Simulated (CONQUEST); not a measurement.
# Energy of SnSb along an even scaling of the cell

System: SnSb (12 atoms in the cell).
Method: Kohn-Sham DFT of a periodic cell, PBE, PseudoDojo NC PBE, no spin polarisation (CONQUEST 1.3).

The 7 runs differ only in the geometry, by an even scaling of the cell at fixed fractional positions. The structure derives from an entry of the Crystallography Open Database.

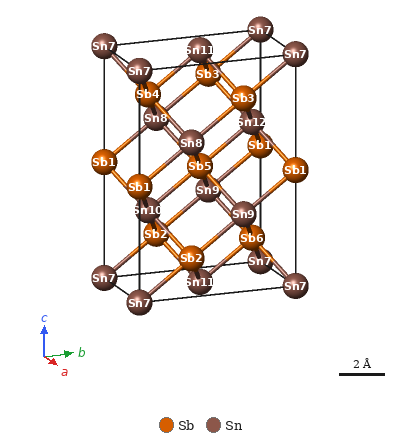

Figure 1. The structure of run 4 (ball-and-stick view of the cell of the calculation, seen slightly off an axis; atoms are numbered from 1 in the order of the input).

### Input of run 4
```
IO.Title SnSb
IO.Coordinates coords.dat
IO.FractionalAtomicCoords T
IO.Iprint 2
IO.Iprint_init 1
General.NumberOfSpecies 2
General.PseudopotentialType hamann
AtomMove.TypeOfRun static
AtomMove.FullStress T
Grid.PointsAlongX 48
Grid.PointsAlongY 72
Grid.PointsAlongZ 100
DM.SolutionMethod diagon
Diag.MPMesh T
Diag.GammaCentred T
Diag.MPMeshX 6
Diag.MPMeshY 4
Diag.MPMeshZ 3
Diag.kT 0.00183747
minE.SCTolerance 1e-6
SC.MaxIters 100
IO.AtomChargeOutput T
%block ChemicalSpeciesLabel
1 121.750 Sb
2 118.710 Sn
%endblock
```

Command:
```bash
OMP_NUM_THREADS=1 Conquest
```

Lattice vectors (Å) and fractional positions of run 4:
```
   4.306829    0.000000    0.000000
   0.000000    7.459647    0.000000
   0.000000    0.000000   10.721242
Sb  0.000000  0.000000  0.500000
Sb  0.000000  0.333333  0.166667
Sb  0.000000  0.666667  0.833333
Sb  0.500000  0.166667  0.833333
Sb  0.500000  0.500000  0.500000
Sb  0.500000  0.833333  0.166667
Sn  0.000000  0.000000  0.000000
Sn  0.000000  0.333333  0.666667
Sn  0.000000  0.666667  0.333333
Sn  0.500000  0.166667  0.333333
Sn  0.500000  0.500000  0.000000
Sn  0.500000  0.833333  0.666667
```

Run 2 has the same physical settings and fractional positions; its lattice vectors (Å) are:
```
   4.248622    0.000000    0.000000
   0.000000    7.358829    0.000000
   0.000000    0.000000   10.576343
```

### Results, with one run withheld

```csv
run,volume per atom (Å³),"free energy per atom, from the lowest run given (meV)",pressure (GPa)
1,26.982,49.46,6.48
2,27.556,?,?
3,28.130,14.70,3.34
4,28.704,5.80,1.92
5,29.278,0.99,0.77
6,29.852,0.00,−0.20
7,30.426,2.91,−1.40
```

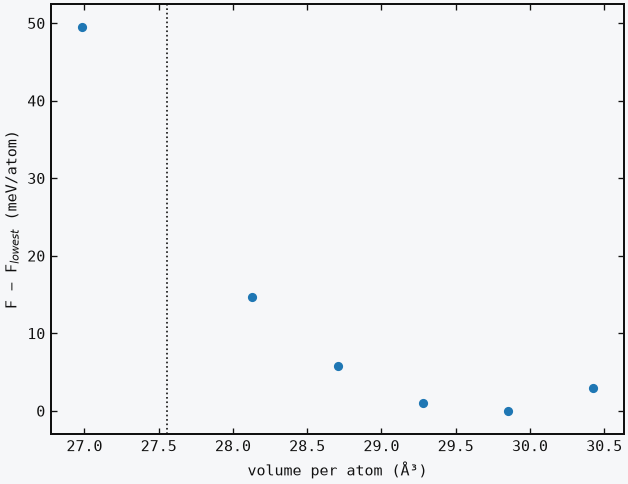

Figure 2. Free energy per atom of the runs given; the dotted line marks run 2.

Estimate the energy of run 2 from the others.

A cubic polynomial in V^(−2/3) (the Birch–Murnaghan form), fitted to the 6 runs given, misses them by at most 0.17 meV per atom. With x = V^(−2/3) − 0.10629 Å⁻², it reads F = 3.9587 + 4020.1 x + 1.0446e+06 x² + 9.7273e+06 x³ (meV per atom). At run 2 it gives 29.19 meV per atom, and the run itself gives 29.39. The slope of the fit gives a pressure −dF/dV of 4.79 GPa there, and the run prints 4.80 GPa. The fit has its minimum at 29.683 Å³ per atom, where V d²F/dV² gives 51.5 GPa. Cell shape and fractional positions are held, so this is the stiffness under even scaling; the relaxed bulk modulus wasn't computed.

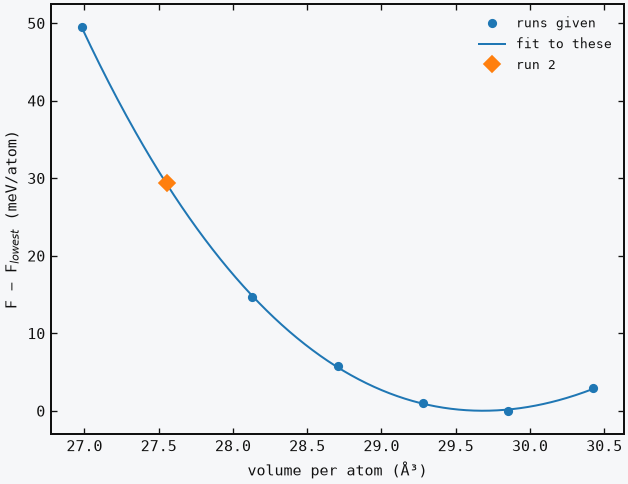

Figure 3. The fit and the withheld run.

### Some lines of the output (run 2)
```
[...]
          DFT Total Energy                 :     -1018.426636653673427 Ha
          Free Energy (E-TS)               :     -1018.428880836311805 Ha
          DFT Total Energy                 :     -1018.427373512677264 Ha
          Free Energy (E-TS)               :     -1018.428914338942036 Ha
          DFT Total Energy                 :     -1018.427416417402924 Ha
          Free Energy (E-TS)               :     -1018.428924577510429 Ha
          DFT Total Energy                 :     -1018.427406430917586 Ha
          Free Energy (E-TS)               :     -1018.428923582538232 Ha
          DFT Total Energy                 :     -1018.427414331571185 Ha
          Free Energy (E-TS)               :     -1018.428923806395915 Ha
          DFT Total Energy                 :     -1018.427417656476450 Ha
      | Free Energy as E-TS      =     -1018.428923806395915 Ha
      |* DFT total energy        =     -1018.427417656476450 Ha
    force: Average pressure:      4.79690815 GPa
```

Notes: With a small basis of atomic orbitals these values can differ much from converged plane-wave results.

Timing: 7 timed runs behind this (PBE equation of state) took 2.7 to 3.3 min of wall time each (median 3.2 min), on one thread of Intel Xeon Platinum 8259CL (Skylake/Cascade Lake). The hosts were shared with other jobs.
